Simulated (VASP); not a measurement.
## Run report: TaSi₂, optical-spectrum calculation (part 1 of 4)

- system: TaSi₂ (P6₂22, 9 atoms in the cell)
- method: Kohn-Sham DFT of a periodic cell, PBE, VASP PAW PBE potentials, recommended, no spin polarisation (VASP 6.6.1)

The structure derives from an entry of the Crystallography Open Database.

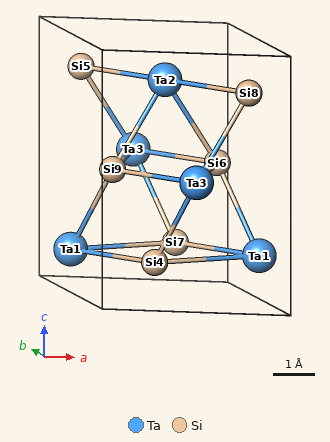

**Figure 1.** The input geometry (ball-and-stick view of the cell of the calculation, seen slightly off an axis; atoms are numbered from 1 in the order of the input).

### Summary

```json
{"quantity": "outcome", "value": "converged"}
{"quantity": "space group (tolerance 0.01 Å)", "value": "P6₂22 (180)"}
{"quantity": "electrons treated", "value": "57"}
{"quantity": "free energy", "value": "−72.0184 eV"}
{"quantity": "Fermi energy of the self-consistent step", "value": "9.389 eV"}
{"quantity": "gap on the k-point mesh", "value": "none (metallic)"}
{"quantity": "pressure", "value": "3.64 GPa"}
{"quantity": "largest force (length of the vector)", "value": "0.794 eV/Å"}
{"quantity": "hardware", "value": "1 thread of AMD EPYC (Zen 3), 360 GiB of memory available, shared host"}
{"quantity": "wall time", "value": "2.4 min"}
{"quantity": "peak memory", "value": "0.24 GiB"}
```

### Remarks

Spin–orbit coupling is left out, which matters for Ta.

### INCAR
```
SYSTEM = TaSi2
PREC     = Accurate       ! precision mode
ENCUT    = 520            ! plane-wave cutoff, eV
EDIFF    = 1E-6           ! SCF threshold, eV
ISMEAR   = 0              ! smearing method
SIGMA    = 0.02           ! smearing width, eV
LREAL    = .False.        ! projectors in reciprocal space
LASPH    = .True.         ! aspherical terms in the spheres
NELM     = 60             ! most SCF steps
ALGO     = Normal         ! electronic algorithm
ISIF     = 2              ! what is computed and relaxed
LWAVE    = .False.        ! write WAVECAR
LCHARG   = .False.        ! write CHGCAR
GGA      = PE             ! functional
LOPTICS  = .True.         ! frequency-dependent dielectric function
NBANDS   = 52             ! bands
NEDOS    = 1000           ! points of the DOS
CSHIFT   = 0.1
```

### KPOINTS
```
regular mesh
0
Gamma
  5 5 3
  0 0 0
```

### POSCAR
```
TaSi2
1.0
    4.7800000000      0.0000000000      0.0000000000
   -2.3900000000      4.1396014301      0.0000000000
    0.0000000000      0.0000000000      6.5640000000
Ta Si
3 6
Direct
    0.0000000000      0.5000000000      0.1666666667
    0.5000000000      0.5000000000      0.8333333333
    0.5000000000      0.0000000000      0.5000000000
    0.3333000000      0.1666500000      0.1666666667
    0.1666500000      0.8333500000      0.8333333333
    0.8333500000      0.6667000000      0.5000000000
    0.6667000000      0.8333500000      0.1666666667
    0.8333500000      0.1666500000      0.8333333333
    0.1666500000      0.3333000000      0.5000000000
```

Launched with:
```bash
cat potpaw_PBE.64/Ta_pv/POTCAR potpaw_PBE.64/Si/POTCAR > POTCAR
mpirun -np 1 vasp_std > vasp.out
```

### OSZICAR
```
N       E                     dE             d eps       ncg     rms          rms(c)
DAV:   1     0.389803166698E+03    0.38980E+03   -0.26504E+04  1040   0.103E+03
DAV:   2    -0.546349990621E+02   -0.44444E+03   -0.42521E+03  1168   0.292E+02
DAV:   3    -0.740286023335E+02   -0.19394E+02   -0.18999E+02  1276   0.576E+01
DAV:   4    -0.742641762131E+02   -0.23557E+00   -0.23496E+00  1252   0.642E+00
DAV:   5    -0.742668560746E+02   -0.26799E-02   -0.26794E-02  1232   0.733E-01    0.321E+01
DAV:   6    -0.722641797445E+02    0.20027E+01   -0.38720E+00  1216   0.932E+00    0.147E+01
DAV:   7    -0.720424920562E+02    0.22169E+00   -0.51732E-01  1196   0.284E+00    0.458E+00
DAV:   8    -0.720191946987E+02    0.23297E-01   -0.43742E-02  1284   0.793E-01    0.583E-01
DAV:   9    -0.720184487190E+02    0.74598E-03   -0.30759E-03  1220   0.227E-01    0.294E-01
DAV:  10    -0.720183928708E+02    0.55848E-04   -0.50388E-04  1272   0.101E-01    0.595E-02
DAV:  11    -0.720183814883E+02    0.11382E-04   -0.34128E-05  1192   0.239E-02    0.194E-02
DAV:  12    -0.720183782304E+02    0.32580E-05   -0.46127E-06  1124   0.842E-03    0.303E-03
DAV:  13    -0.720183773180E+02    0.91239E-06   -0.32157E-07   628   0.232E-03
   1 F= -.72018377E+02 E0= -.72017185E+02  d E =-.238432E-02
 imaginary and real dielectric function
```

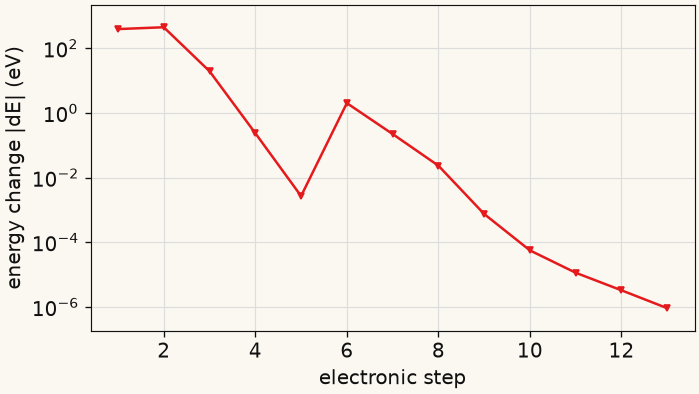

**Figure 2.** Convergence of the self-consistent field: energy change |dE| against the electronic step. It takes 13 electronic steps. The density is held fixed in the first few steps, and dE rises again when its update begins.

### Parts of OUTCAR
```
SYSTEM = TaSi2
   PREC = Accurate
   ENCUT = 520
   EDIFF = 1E-6
   ISMEAR = 0
   LREAL = .False.
   LASPH = .True.
   NELM = 60
   ISIF = 2
   GGA = PE

 ion  position               nearest neighbor table
   1  0.000  0.500  0.167-   6 2.59   9 2.59   8 2.59   5 2.59   4 2.76   7 2.76   4 2.76   7 2.76
                             7 2.76   4 2.76   3 3.24   3 3.24   2 3.24   2 3.24
   2  0.500  0.500  0.833-   6 2.59   9 2.59   7 2.59   4 2.59   5 2.76   8 2.76   5 2.76   8 2.76
                             8 2.76   5 2.76   3 3.24   3 3.24   1 3.24   1 3.24
   3  0.500  0.000  0.500-   4 2.59   7 2.59   5 2.59   8 2.59   9 2.76   6 2.76   9 2.76   6 2.76
                             9 2.76   6 2.76   2 3.24   1 3.24   2 3.24   1 3.24
   4  0.333  0.167  0.167-   9 2.59   5 2.59   3 2.59   2 2.59   7 2.76   1 2.76   1 2.76   1 2.76
                             7 2.76   7 2.76
   5  0.167  0.833  0.833-   6 2.59   4 2.59   3 2.59   1 2.59   8 2.76   2 2.76   2 2.76   2 2.76
                             8 2.76   8 2.76
   6  0.833  0.667  0.500-   5 2.59   7 2.59   1 2.59   2 2.59   9 2.76   3 2.76   3 2.76   3 2.76
                             9 2.76   9 2.76
   7  0.667  0.833  0.167-   6 2.59   8 2.59   3 2.59   2 2.59   4 2.76   1 2.76   1 2.76   1 2.76
                             4 2.76   4 2.76
   8  0.833  0.167  0.833-   9 2.59   7 2.59   3 2.59   1 2.59   5 2.76   2 2.76   2 2.76   2 2.76
                             5 2.76   5 2.76
   9  0.167  0.333  0.500-   8 2.59   4 2.59   1 2.59   2 2.59   6 2.76   3 2.76   3 2.76   3 2.76
                             6 2.76   6 2.76

  LATTYP: Found a hexagonal cell.
 ALAT       =     4.7800000000
 C/A-ratio  =     1.3732217573

  Lattice vectors:

 A1 = (   4.7800000000,   0.0000000000,   0.0000000000)
 A2 = (  -2.3900000000,   4.1396014301,   0.0000000000)
 A3 = (   0.0000000000,   0.0000000000,   6.5640000000)

Analysis of symmetry for initial positions (statically):
=====================================================================
 Subroutine PRICEL returns:
 Original cell was already a primitive cell.

 Routine SETGRP: Setting up the symmetry group for a
 hexagonal supercell.

 Subroutine GETGRP returns: Found 12 space group operations
 (whereof  4 operations were pure point group operations)
 out of a pool of 24 trial point group operations.

The static configuration has the point symmetry D_2 .
 The point group associated with its full space group is D_6 .

Analysis of symmetry for dynamics (positions and initial velocities):
=====================================================================
 Subroutine PRICEL returns:
 Original cell was already a primitive cell.

 Routine SETGRP: Setting up the symmetry group for a
 hexagonal supercell.

 Subroutine GETGRP returns: Found 12 space group operations
 (whereof  4 operations were pure point group operations)
 out of a pool of 24 trial point group operations.

The dynamic configuration has the point symmetry D_2 .
 The point group associated with its full space group is D_6 .

 Subroutine INISYM returns: Found 12 space group operations
 (whereof  4 operations are pure point group operations),
 and found     1 'primitive' translations

----------------------------------------------------------------------------------------

                                     Primitive cell

  volume of cell :     129.8838

  direct lattice vectors                    reciprocal lattice vectors
     4.780000000  0.000000000  0.000000000     0.209205021  0.120784575  0.000000000
    -2.390000000  4.139601430  0.000000000     0.000000000  0.241569150  0.000000000
     0.000000000  0.000000000  6.564000000     0.000000000  0.000000000  0.152346130

  length of vectors
     4.780000000  4.780000000  6.564000000     0.241569150  0.241569150  0.152346130

  position of ions in fractional coordinates (direct lattice)
     0.000000000  0.500000000  0.166666667
     0.500000000  0.500000000  0.833333333
     0.500000000  0.000000000  0.500000000
     0.333300000  0.166650000  0.166666667
     0.166650000  0.833350000  0.833333333
     0.833350000  0.666700000  0.500000000
     0.666700000  0.833350000  0.166666667
     0.833350000  0.166650000  0.833333333
     0.166650000  0.333300000  0.500000000

  ion indices of the primitive-cell ions
   primitive index   ion index
                 1           1
                 2           2
                 3           3
                 4           4
                 5           5
                 6           6
                 7           7
                 8           8
                 9           9

----------------------------------------------------------------------------------------

 KPOINTS: regular mesh

Automatic generation of k-mesh.
 Grid dimensions read from file:
 generate k-points for:    5    5    3

 Generating k-lattice:

  Cartesian coordinates                     Fractional coordinates (reciprocal lattice)
     0.041841004  0.024156915  0.000000000     0.200000000  0.000000000  0.000000000
     0.000000000  0.048313830  0.000000000     0.000000000  0.200000000  0.000000000
     0.000000000  0.000000000  0.050782043     0.000000000  0.000000000  0.333333333

  Length of vectors
     0.048313830  0.048313830  0.050782043

  Shift w.r.t. Gamma in fractional coordinates (k-lattice)
     0.000000000  0.000000000  0.000000000

 Subroutine IBZKPT returns following result:
 ===========================================

 Found     10 irreducible k-points:

 Following reciprocal coordinates:
            Coordinates               Weight
  0.000000  0.000000  0.000000      1.000000
  0.200000  0.000000  0.000000      6.000000
  0.400000 -0.000000  0.000000      6.000000
  0.200000  0.200000  0.000000      6.000000
  0.400000  0.200000  0.000000      6.000000
  0.000000  0.000000  0.333333      2.000000
  0.200000  0.000000  0.333333     12.000000
  0.400000 -0.000000  0.333333     12.000000
  0.200000  0.200000  0.333333     12.000000
  0.400000  0.200000  0.333333     12.000000
   k-points           NKPTS =     10   k-points in BZ     NKDIM =     10   number of bands    NBANDS=     52
   number of dos      NEDOS =   1000   number of ions     NIONS =      9
   total plane-waves  NPLWV =  64800
   dimension x,y,z NGX =    36 NGY =   36 NGZ =   50
   dimension x,y,z NGXF=    72 NGYF=   72 NGZF=  100
   ions per type =               3   6
   NGX,Y,Z   is equivalent  to a cutoff of  12.52, 12.52, 12.66 a.u.
   NGXF,Y,Z  is equivalent  to a cutoff of  25.04, 25.04, 25.33 a.u.
 SYSTEM =  TaSi2
   PREC   = accura    normal or accurate (medium, high low for compatibility)
   ISTART =      0    job   : 0-new  1-cont  2-samecut
   ICHARG =      2    charge: 1-file 2-atom 10-const
   ISPIN  =      1    spin polarized calculation?
   LNONCOLLINEAR =      F non collinear calculations
   LSORBIT =      F    spin-orbit coupling
   LASPH  =      T    aspherical Exc in radial PAW
   ENCUT  =  520.0 eV  38.22 Ry    6.18 a.u.   8.89  8.89 12.20*2*pi/ulx,y,z
   NELM   =     60;   NELMIN=  2; NELMDL= -5     # of ELM steps
   EDIFF  = 0.1E-05   stopping-criterion for ELM
   LREAL  =      F    real-space projection
   EDIFFG = 0.1E-04   stopping-criterion for IOM
   NSW    =      0    number of steps for IOM
   IBRION =     -1    ionic relax: 0-MD 1-quasi-New 2-CG
   NFREE  =      0    steps in history (QN), initial steepest desc. (CG)
   ISIF   =      2    stress and relaxation
   ISYM   =      2    0-nonsym 1-usesym 2-fastsym
   POTIM  = 0.5000    time-step for ionic-motion
   TEBEG  =    0.0;   TEEND  =   0.0 temperature during run
   PSTRESS=    0.0 pullay stress
   NELECT =      57.0000    total number of electrons
   NUPDOWN=      -1.0000    fix difference up-down
   EMIN   =  10.00;   EMAX   =-10.00  energy-range for DOS
   EFERMI =   0.00;   METHOD = LEGACY
   ISMEAR =     0;   SIGMA  =   0.02  broadening in eV -4-tet -1-fermi 0-gaus
   EFERMI_NEDOS =   21; number of points for ismear=-14 and -15
   IALGO  =     38    algorithm
   IMIX   =      4    mixing-type and parameters
     AMIX     =   0.40;   BMIX     =  1.00
     AMIX_MAG =   1.60;   BMIX_MAG =  1.00
  volume/ion in A,a.u.               =      14.43        97.39
  Fermi-wavevector in a.u.,A,eV,Ry     =   1.244079  2.350969 21.058195  1.547734
  Thomas-Fermi vector in A             =   2.378362
   LORBIT       =      0    0 simple, 1 ext, 2 COOP (PROOUT), +10 PAW based schemes
   GGA     = PE    functional components
   LHFCALC =     F    Hartree Fock is set to
   AEXX    =    0.0000 exact exchange contribution
   IVDW    =     0    specifies the selected vdW correction
   LEPSILON=     F    determine dielectric tensor
   LRPA    =     F    only Hartree local field effects (RPA)
 non-spin polarized calculation
 Gauss-broadening in eV      SIGMA  =   0.02
  energy-cutoff  :      520.00
  volume of cell :      129.88
 maximum number of plane-waves:      3523
 NGX is ok and might be reduce to    36
   NGX = 17   NGY = 17   NGZ = 25

 number of electron      57.0000001 magnetization

 Free energy of the ion-electron system (eV)
  ---------------------------------------------------
  ext. energy  EPLUGINS =         0.00000000
  ---------------------------------------------------
  free energy    TOTEN  =       -72.01837732 eV

  energy without entropy =      -72.01599300  energy(sigma->0) =      -72.01718516

 E-fermi :   9.3894     XC(G=0): -12.0875     alpha+bet :-16.6123

 val. band max:        9.3816982967   @ k =   0.2000   0.0000   0.3333
 cond. band min:       9.3953383614   @ k =   0.4000  -0.0000   0.0000
 fundamental gap:      0.0136400647
 Fermi energy:         9.3893824908

 k-point     1 :       0.0000    0.0000    0.0000
  band No.  band energies     occupation
      1     -24.9775      2.00000
      2     -24.9775      2.00000
      3     -24.9775      2.00000
      4     -24.8751      2.00000
      5     -24.8751      2.00000
      6     -24.8125      2.00000
      7     -24.7920      2.00000
      8     -24.7920      2.00000
      9     -24.7666      2.00000
     10      -3.9464      2.00000
     11      -0.6540      2.00000
     12      -0.6540      2.00000
     13       3.0142      2.00000
     14       3.5026      2.00000
     15       3.5026      2.00000
     16       3.5101      2.00000
     17       3.5101      2.00000
     18       4.5676      2.00000
     19       5.4805      2.00000
     20       5.4805      2.00000
     21       5.7256      2.00000
     22       6.8722      2.00000
     23       6.8722      2.00000
     24       6.8852      2.00000
     25       6.8852      2.00000
     26       7.1262      2.00000
     27       7.1262      2.00000
     28       7.1468      2.00000
     29       7.6021      2.00000
     30       9.9566      0.00000
     31      12.5266      0.00000
     32      12.5266      0.00000
     33      12.8337      0.00000
     34      12.9118      0.00000
     35      13.0234      0.00000
     36      13.3961      0.00000
     37      13.3961      0.00000
     38      13.5286      0.00000
     39      13.5286      0.00000
     40      13.9504      0.00000
```
